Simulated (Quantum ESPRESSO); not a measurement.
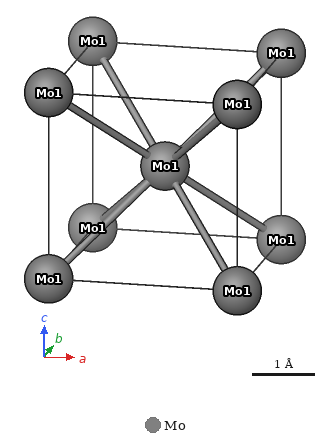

**Figure 1.** The structure as given in the input (ball-and-stick view of the cell 2 times as large as that of the calculation, set on its symmetry axes, seen at an oblique angle; atoms are numbered from 1 in the order of the input). An atom can appear more than once, as a periodic image. Near neighbours in the periodic cell (some may lie outside the picture): Mo has 8 Mo at 2.74 Å.

## Band-structure run of Mo (part 1 of 2)

- system: Mo (1 atom in the cell)
- method: Kohn-Sham DFT of a periodic cell, PBEsol, GBRV 1.5 PBEsol, no spin polarisation (Quantum ESPRESSO 7.5)

The structure derives from a Materials Project entry.

## Output
```
This program is part of the open-source Quantum ESPRESSO suite
     for quantum simulation of materials; please cite
         "P. Giannozzi et al., J. Phys.:Condens. Matter 21 395502 (2009);
         "P. Giannozzi et al., J. Phys.:Condens. Matter 29 465901 (2017);
         "P. Giannozzi et al., J. Chem. Phys. 152 154105 (2020);
          URL
     in publications or presentations arising from this work. More details at

     Message from routine setup:
     using ibrav=0 with symmetry is DISCOURAGED, use correct ibrav instead

     K-points division:     npool     =       2
     Subspace diagonalization in iterative solution of the eigenvalue problem:
     a serial algorithm will be used

     G-vector sticks info
     --------------------
     sticks:   dense  smooth     PW     G-vecs:    dense   smooth      PW
     Sum         727     363    139                12479     4321    1061

     Using Slab Decomposition

     bravais-lattice index     =            0
     lattice parameter (alat)  =       5.1840  a.u.
     unit-cell volume          =     107.2420 (a.u.)^3
     number of atoms/cell      =            1
     number of atomic types    =            1
     number of electrons       =        14.00
     number of Kohn-Sham states=           13
     kinetic-energy cutoff     =      45.0000  Ry
     charge density cutoff     =     360.0000  Ry
     scf convergence threshold =      2.0E-10
     mixing beta               =       0.5000
     number of iterations used =            8  plain     mixing
     Exchange-correlation= SLA  PW   PSX  PSC
                           (   1   4  10   8   0   0   0)

     celldm(1)=   5.183968  celldm(2)=   0.000000  celldm(3)=   0.000000
     celldm(4)=   0.000000  celldm(5)=   0.000000  celldm(6)=   0.000000

     crystal axes: (cart. coord. in units of alat)
               a(1) = (  -0.577350   0.577350   0.577350 )
               a(2) = (   0.577350  -0.577350   0.577350 )
               a(3) = (   0.577350   0.577350  -0.577350 )

     reciprocal axes: (cart. coord. in units 2 pi/alat)
               b(1) = ( -0.000000  0.866025  0.866025 )
               b(2) = (  0.866025 -0.000000  0.866025 )
               b(3) = (  0.866025  0.866025  0.000000 )

     PseudoPot. # 1 for Mo read from file:
     mo_pbesol_v1.uspp.F.UPF
     Pseudo is Ultrasoft + core correction, Zval = 14.0
     Generated by new atomic code, or converted to UPF format
     Using radial grid of  889 points,  6 beta functions with:
                l(1) =   0
                l(2) =   0
                l(3) =   1
                l(4) =   1
                l(5) =   2
                l(6) =   2
     Q(r) pseudized with  6 coefficients,  rinner =    1.000   1.000   1.000
                                                       1.000   1.000

     atomic species   valence    mass     pseudopotential
     Mo               14.00    95.95000     Mo( 1.00)

     48 Sym. Ops., with inversion, found

   Cartesian axes

     site n.     atom                  positions (alat units)
         1        Mo     tau(   1) = (   0.0000000   0.0000000   0.0000000  )

     number of k points=    72  Fermi-Dirac smearing, width (Ry)=  0.0037
                       cart. coord. in units 2pi/alat
        k(    1) = (   0.0000000   0.0000000   0.0000000), wk =   0.0011574
        k(    2) = (   0.0721688   0.0721688   0.0000000), wk =   0.0138889
        k(    3) = (   0.1443376   0.1443376   0.0000000), wk =   0.0138889
        k(    4) = (   0.2165064   0.2165064   0.0000000), wk =   0.0138889
        k(    5) = (   0.2886751   0.2886751   0.0000000), wk =   0.0138889
        k(    6) = (   0.3608439   0.3608439   0.0000000), wk =   0.0138889
        k(    7) = (  -0.4330127  -0.4330127   0.0000000), wk =   0.0069444
        k(    8) = (   0.1443376   0.0721688   0.0721688), wk =   0.0277778
        k(    9) = (   0.2165064   0.1443376   0.0721688), wk =   0.0555556
        k(   10) = (   0.2886751   0.2165064   0.0721688), wk =   0.0555556
        k(   11) = (   0.3608439   0.2886751   0.0721688), wk =   0.0555556
        k(   12) = (   0.4330127   0.3608439   0.0721688), wk =   0.0555556
        k(   13) = (   0.2886751   0.1443376   0.1443376), wk =   0.0277778
        k(   14) = (   0.3608439   0.2165064   0.1443376), wk =   0.0555556
        k(   15) = (   0.4330127   0.2886751   0.1443376), wk =   0.0555556
        k(   16) = (   0.5051815   0.3608439   0.1443376), wk =   0.0277778
        k(   17) = (   0.4330127   0.2165064   0.2165064), wk =   0.0277778
        k(   18) = (   0.5051815   0.2886751   0.2165064), wk =   0.0555556
        k(   19) = (   0.5773503   0.2886751   0.2886751), wk =   0.0092593
        k(   20) = (   0.1443376   0.1443376   0.1443376), wk =   0.0092593
        k(   21) = (   0.2165064   0.2165064   0.1443376), wk =   0.0277778
        k(   22) = (   0.2886751   0.2886751   0.1443376), wk =   0.0277778
        k(   23) = (   0.3608439   0.3608439   0.1443376), wk =   0.0277778
        k(   24) = (   0.4330127   0.4330127   0.1443376), wk =   0.0138889
        k(   25) = (  -0.0000000  -0.0000000   0.1443376), wk =   0.0069444
        k(   26) = (   0.2886751   0.2165064   0.2165064), wk =   0.0277778
        k(   27) = (   0.3608439   0.2886751   0.2165064), wk =   0.0555556
        k(   28) = (   0.4330127   0.3608439   0.2165064), wk =   0.0555556
        k(   29) = (   0.0000000  -0.0721688   0.2165064), wk =   0.0277778
        k(   30) = (   0.4330127   0.2886751   0.2886751), wk =   0.0277778
        k(   31) = (   0.5051815   0.3608439   0.2886751), wk =   0.0277778
        k(   32) = (   0.0000000  -0.1443376   0.2886751), wk =   0.0277778
        k(   33) = (   0.0721688  -0.0721688   0.2886751), wk =   0.0277778
        k(   34) = (  -0.0000000  -0.2165064   0.3608439), wk =   0.0277778
        k(   35) = (   0.0721688  -0.1443376   0.3608439), wk =   0.0555556
        k(   36) = (   0.0000000  -0.2886751   0.4330127), wk =   0.0277778
        k(   37) = (   0.0721688  -0.2165064   0.4330127), wk =   0.0555556
        k(   38) = (   0.1443376  -0.1443376   0.4330127), wk =   0.0277778
        k(   39) = (  -0.8660254  -0.3608439  -0.3608439), wk =   0.0138889
        k(   40) = (  -0.7938566  -0.2886751  -0.3608439), wk =   0.0555556
        k(   41) = (  -0.7216878  -0.2165064  -0.3608439), wk =   0.0555556
        k(   42) = (  -0.7216878  -0.2886751  -0.2886751), wk =   0.0277778
        k(   43) = (  -0.6495191  -0.2165064  -0.2886751), wk =   0.0277778
        k(   44) = (   0.2886751   0.2886751   0.2886751), wk =   0.0092593
        k(   45) = (   0.3608439   0.3608439   0.2886751), wk =   0.0277778
        k(   46) = (   0.4330127   0.4330127   0.2886751), wk =   0.0138889
        k(   47) = (   0.0000000   0.0000000   0.2886751), wk =   0.0069444
        k(   48) = (   0.4330127   0.3608439   0.3608439), wk =   0.0277778
        k(   49) = (   0.0000000  -0.0721688   0.3608439), wk =   0.0277778
        k(   50) = (  -0.0000000  -0.1443376   0.4330127), wk =   0.0277778
        k(   51) = (   0.0721688  -0.0721688   0.4330127), wk =   0.0277778
        k(   52) = (   0.0000000  -0.2165064   0.5051815), wk =   0.0277778
        k(   53) = (   0.0721688  -0.1443376   0.5051815), wk =   0.0555556
        k(   54) = (  -0.8660254  -0.2886751  -0.2886751), wk =   0.0138889
        k(   55) = (  -0.7938566  -0.2165064  -0.2886751), wk =   0.0555556
        k(   56) = (  -0.7216878  -0.1443376  -0.2886751), wk =   0.0277778
        k(   57) = (  -0.7216878  -0.2165064  -0.2165064), wk =   0.0277778
        k(   58) = (   0.4330127   0.4330127   0.4330127), wk =   0.0023148
        k(   59) = (   0.0000000   0.0000000   0.4330127), wk =   0.0069444
        k(   60) = (  -0.0000000  -0.0721688   0.5051815), wk =   0.0277778
        k(   61) = (   0.0000000  -0.1443376   0.5773503), wk =   0.0277778
        k(   62) = (   0.0721688  -0.0721688   0.5773503), wk =   0.0277778
        k(   63) = (  -0.8660254  -0.2165064  -0.2165064), wk =   0.0138889
        k(   64) = (  -0.7938566  -0.1443376  -0.2165064), wk =   0.0555556
        k(   65) = (  -0.7216878  -0.1443376  -0.1443376), wk =   0.0092593
        k(   66) = (  -0.0000000  -0.0000000   0.5773503), wk =   0.0069444
        k(   67) = (   0.0000000  -0.0721688   0.6495191), wk =   0.0277778
        k(   68) = (  -0.8660254  -0.1443376  -0.1443376), wk =   0.0138889
        k(   69) = (  -0.7938566  -0.0721688  -0.1443376), wk =   0.0277778
        k(   70) = (   0.0000000   0.0000000   0.7216878), wk =   0.0069444
        k(   71) = (  -0.8660254  -0.0721688  -0.0721688), wk =   0.0138889
        k(   72) = (  -0.8660254  -0.8660254  -0.8660254), wk =   0.0011574

     Dense  grid:    12479 G-vectors     FFT dimensions: (  32,  32,  32)

     Smooth grid:     4321 G-vectors     FFT dimensions: (  24,  24,  24)

     Initial potential from superposition of free atoms

     starting charge      13.9990, renormalised to      14.0000
     Starting wfcs are   13 randomized atomic wfcs

     Self-consistent Calculation

     iteration #  1     ecut=    45.00 Ry     beta= 0.50
     Davidson diagonalization with overlap
     ethr =  1.00E-02,  avg # of iterations =  4.0

     Threshold (ethr) on eigenvalues was too large:
     Diagonalizing with lowered threshold

     Davidson diagonalization with overlap
     ethr =  2.92E-04,  avg # of iterations =  1.6

     total energy              =    -139.33307124 Ry
     estimated scf accuracy    <       0.04160155 Ry

     iteration #  2     ecut=    45.00 Ry     beta= 0.50
     Davidson diagonalization with overlap
     ethr =  2.97E-04,  avg # of iterations =  2.0

     negative rho (up, down):  4.960E-06 0.000E+00

     total energy              =    -139.33992754 Ry
     estimated scf accuracy    <       0.00134381 Ry

     iteration #  3     ecut=    45.00 Ry     beta= 0.50
     Davidson diagonalization with overlap
     ethr =  9.60E-06,  avg # of iterations =  2.5

     negative rho (up, down):  8.213E-06 0.000E+00

     total energy              =    -139.33998300 Ry
     estimated scf accuracy    <       0.00024180 Ry

     iteration #  4     ecut=    45.00 Ry     beta= 0.50
     Davidson diagonalization with overlap
     ethr =  1.73E-06,  avg # of iterations =  1.2

     negative rho (up, down):  7.965E-06 0.000E+00

     total energy              =    -139.33998984 Ry
     estimated scf accuracy    <       0.00000234 Ry

     iteration #  5     ecut=    45.00 Ry     beta= 0.50
     Davidson diagonalization with overlap
     ethr =  1.67E-08,  avg # of iterations =  3.0

     negative rho (up, down):  7.498E-06 0.000E+00

     total energy              =    -139.33999168 Ry
     estimated scf accuracy    <       0.00000033 Ry

     iteration #  6     ecut=    45.00 Ry     beta= 0.50
     Davidson diagonalization with overlap
     ethr =  2.36E-09,  avg # of iterations =  2.0

     negative rho (up, down):  7.341E-06 0.000E+00

     total energy              =    -139.33999173 Ry
     estimated scf accuracy    <       0.00000001 Ry

     iteration #  7     ecut=    45.00 Ry     beta= 0.50
     Davidson diagonalization with overlap
     ethr =  9.09E-11,  avg # of iterations =  2.1

     negative rho (up, down):  7.296E-06 0.000E+00

     total energy              =    -139.33999173 Ry
     estimated scf accuracy    <          1.3E-09 Ry

     iteration #  8     ecut=    45.00 Ry     beta= 0.50
     Davidson diagonalization with overlap
     ethr =  9.26E-12,  avg # of iterations =  2.0

     negative rho (up, down):  7.294E-06 0.000E+00

     End of self-consistent calculation

          k = 0.0000 0.0000 0.0000 (   555 PWs)   bands (ev):

   -40.3780 -13.6918 -13.6918 -13.6918  13.6166  19.5079  19.5079  19.5079
    22.4534  22.4534  35.5454  35.5454  35.5454

          k = 0.0722 0.0722 0.0000 (   553 PWs)   bands (ev):

   -40.3616 -13.7874 -13.7214 -13.6924  13.9154  19.3413  19.4760  19.7896
    22.2224  22.4593  35.7573  36.0481  36.1026

          k = 0.1443 0.1443 0.0000 (   563 PWs)   bands (ev):

   -40.3168 -14.0436 -13.8016 -13.6943  14.7073  18.9174  19.3255  20.6083
    21.8986  22.4986  36.0477  37.0848  37.4663

          k = 0.2165 0.2165 0.0000 (   555 PWs)   bands (ev):

   -40.2550 -14.3826 -13.9091 -13.6970  15.5799  18.3986  19.2848  21.8784
    21.9415  22.6114  35.4979  36.7643  39.5894

          k = 0.2887 0.2887 0.0000 (   549 PWs)   bands (ev):

   -40.1924 -14.7107 -14.0148 -13.6996  15.8607  17.9336  20.0917  22.2591
    22.8021  23.4200  34.2128  34.9534  41.3785

          k = 0.3608 0.3608 0.0000 (   541 PWs)   bands (ev):

   -40.1462 -14.9444 -14.0910 -13.7016  15.6965  17.6203  21.4758  22.5487
    23.0031  24.8573  33.0446  33.1156  38.8675

          k =-0.4330-0.4330 0.0000 (   546 PWs)   bands (ev):

   -40.1292 -15.0287 -14.1187 -13.7024  15.5930  17.5105  22.3688  22.4806
    23.0927  25.4995  32.1899  32.6992  37.8600

          k = 0.1443 0.0722 0.0722 (   557 PWs)   bands (ev):

   -40.3311 -13.9636 -13.7540 -13.7157  14.4689  19.1317  19.2447  20.3962
    21.8868  22.5409  36.1636  36.7863  36.9313

          k = 0.2165 0.1443 0.0722 (   554 PWs)   bands (ev):

   -40.2777 -14.2493 -13.8505 -13.7270  15.3700  18.6738  19.0006  21.5088
    21.6992  22.7040  36.2524  37.1003  38.2055

          k = 0.2887 0.2165 0.0722 (   550 PWs)   bands (ev):

   -40.2154 -14.5651 -13.9726 -13.7321  16.0275  18.1785  19.2218  21.8752
    22.8677  23.0622  35.0529  36.0042  40.1170

          k = 0.3608 0.2887 0.0722 (   549 PWs)   bands (ev):

   -40.1610 -14.8302 -14.0783 -13.7358  16.0057  17.8016  20.2744  22.2705
    23.1040  24.6714  33.5936  34.1708  39.1702

          k = 0.4330 0.3608 0.0722 (   542 PWs)   bands (ev):

   -40.1293 -14.9801 -14.1389 -13.7378  15.8253  17.6010  21.2862  22.4181
    23.4569  25.8744  32.2293  33.1754  37.6633

          k = 0.2887 0.1443 0.1443 (   552 PWs)   bands (ev):

   -40.2239 -14.4949 -13.9458 -13.7735  16.2101  18.4064  18.6148  21.6109
    22.8765  23.1281  35.7560  36.5316  38.9270

          k = 0.3608 0.2165 0.1443 (   548 PWs)   bands (ev):

   -40.1695 -14.7142 -14.0863 -13.7949  16.5851  18.0122  19.0356  21.8672
    23.1528  24.8580  34.1691  35.4680  38.6245

          k = 0.4330 0.2887 0.1443 (   549 PWs)   bands (ev):

   -40.1295 -14.8631 -14.2035 -13.8042  16.4339  17.8013  19.8815  22.2292
    23.3613  26.6109  32.4540  34.1240  37.2766

          k = 0.5052 0.3608 0.1443 (   540 PWs)   bands (ev):

   -40.1147 -14.9155 -14.2482 -13.8069  16.3282  17.7350  20.2818  22.3240
    23.5813  27.4846  31.5006  33.6009  36.7993

          k = 0.4330 0.2165 0.2165 (   539 PWs)   bands (ev):

   -40.1295 -14.7866 -14.2574 -13.8334  16.9094  17.9192  19.1153  22.1160
    23.2511  26.9426  32.6861  34.4630  37.3644

          k = 0.5052 0.2887 0.2165 (   543 PWs)   bands (ev):

   -40.1063 -14.7888 -14.4031 -13.8488  16.9110  17.9821  19.2595  22.4573
    23.2992  28.8361  31.2416  33.0967  37.3421

          k = 0.5774 0.2887 0.2887 (   553 PWs)   bands (ev):

   -40.0979 -14.6209 -14.6209 -13.8621  17.0895  18.5321  18.5321  22.9310
    22.9310  30.6791  31.0972  31.0972  38.0955

          k = 0.1443 0.1443 0.1443 (   552 PWs)   bands (ev):

   -40.2911 -14.2087 -13.7613 -13.7613  15.2011  18.7466  18.7466  21.5367
    22.2399  22.2399  36.7557  37.0952  37.0952

          k = 0.2165 0.2165 0.1443 (   547 PWs)   bands (ev):

   -40.2360 -14.4789 -13.8820 -13.7713  16.1252  18.2415  18.5077  22.1730
    22.5690  23.0658  36.0784  36.5705  38.2530

          k = 0.2887 0.2887 0.1443 (   545 PWs)   bands (ev):

   -40.1805 -14.7188 -14.0263 -13.7814  16.4629  17.8402  19.1438  22.3564
    22.8413  24.8082  34.6923  34.7354  38.3935

          k = 0.3608 0.3608 0.1443 (   542 PWs)   bands (ev):

   -40.1395 -14.8827 -14.1395 -13.7889  16.2702  17.5872  20.4283  22.5733
    23.0433  26.3821  32.5972  33.6212  37.0860

          k = 0.4330 0.4330 0.1443 (   546 PWs)   bands (ev):

   -40.1244 -14.9408 -14.1820 -13.7917  16.1587  17.5012  21.1083  22.6413
    23.1224  27.0864  31.6216  33.2259  36.5663

          k =-0.0000-0.0000 0.1443 (   567 PWs)   bands (ev):
```

Time and hardware: the PBEsol band structure behind this took 8.1 s on 2 MPI ranks of Intel Xeon Platinum 8375C (Ice Lake). The host was shared with other jobs, which can slow a run.
